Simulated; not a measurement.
## Electronic structure of CaCd$_{2}$P$_{2}$ in real space

```yaml
crystal:
  lattice:
    - [4.08391, 0.00000, 0.00000]
    - [-2.04196, 3.53677, 0.00000]
    - [0.00000, 0.00000, 6.64735]
  atoms:
    - { symbol: Ca, position: [0.00000, 0.00000, 0.00000] }
    - { symbol: Cd, position: [0.33333, 0.66667, 0.63847] }
    - { symbol: Cd, position: [0.66667, 0.33333, 0.36153] }
    - { symbol: P, position: [0.33333, 0.66667, 0.19858] }
    - { symbol: P, position: [0.66667, 0.33333, 0.80142] }
```

Space group P-3m1; changed on purpose from its base cell (shift of P4 along [0 0 1], its symmetry partners moved alike: -0.267 A in the relaxed cell; volume per atom at fixed shape 19.2027); not relaxed (largest force 1.8 eV/Å); computed pressure about 5 GPa in this cell.

All numbers below come from DFT LDA, scalar-relativistic, plane waves, PAW.

Core electrons are frozen (PAW), and the valence fields are smoothed inside the atomic spheres.

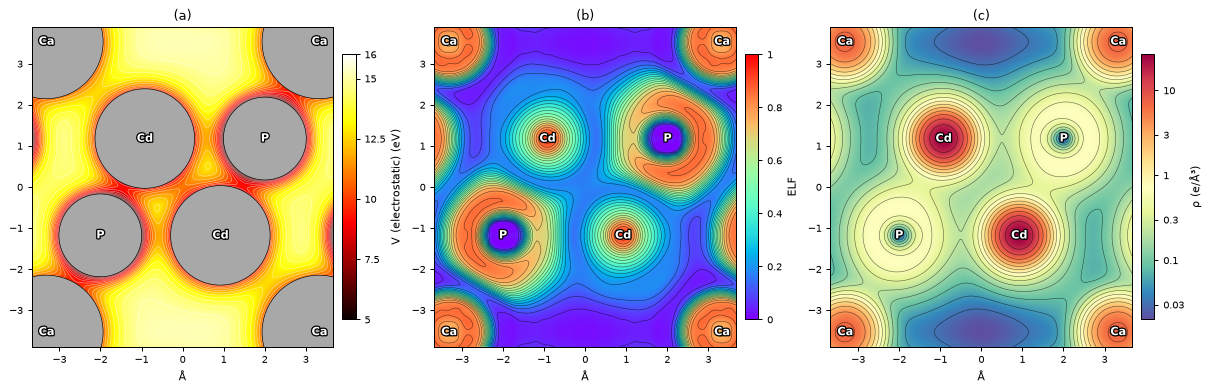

Figure 1. (a) electrostatic potential (local pseudopotential plus Hartree) felt by an electron; (b) ELF; (c) valence charge density (pseudo) on the (110) plane of the conventional cell. Grey discs cover the atomic cores in the potential map.

What does the map show?

The plane passes through Ca, Cd and P nuclei.
Cd–P (2.59 Å): ρ is about 0.38 e/Å³ halfway; the ELF peaks at about 0.85 in the valence shell of P, 0.8 Å from its nucleus, and is about 0.35 at the midpoint.
Ca–P (2.70 Å): ρ at the midpoint is about 0.25 e/Å³; the ELF peaks at about 0.85 in the valence shell of P, 0.8 Å from its nucleus, and is about 0.30 at the midpoint.
Cd–P (2.92 Å): the density is about 0.22 e/Å³ at the midpoint; the ELF peaks at about 0.70 in the valence shell of P, 0.8 Å from its nucleus, and drops to about 0.15 between the two atoms.
Between the atoms the lowest density in this plane is 0.02 e/Å³.
The features right at Ca and Cd lie inside the PAW spheres, where the map follows smoothed inner orbitals and isn't to be read closely.
Outside the cores the potential energy rises away from the atoms and is highest about 2.5 Å from the nearest atoms; its zero is arbitrary.

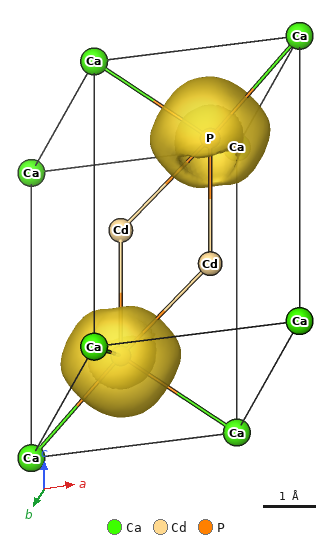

Figure 2. Isosurface of the electron localisation function at 0.75 (yellow), seen at an oblique angle. Core shells and regions of very low density are left out. Sticks mark near contacts.

Where are the electrons localised?

The surface consists of two regions wrapped around P (the valence shell of each), counted in one cell of 5 atoms. Regions shared between cells count once.

Metal or insulator at this level of theory?

It is gapped, with a Kohn–Sham gap of 0.58 eV on the k-point mesh (the band edges may lie off the mesh, which would make the gap smaller).

The LDA single point behind this (5 atoms in its input) took 6.4 s of wall time on one thread of Intel Xeon Platinum 8375C (Ice Lake). The command was `dft run input.yaml --threads 1 --pin off --max-ram 2048MiB --backend cpu --events-out ev --progress --plain --runs-dir out`. The host was shared, and the program was a development build.
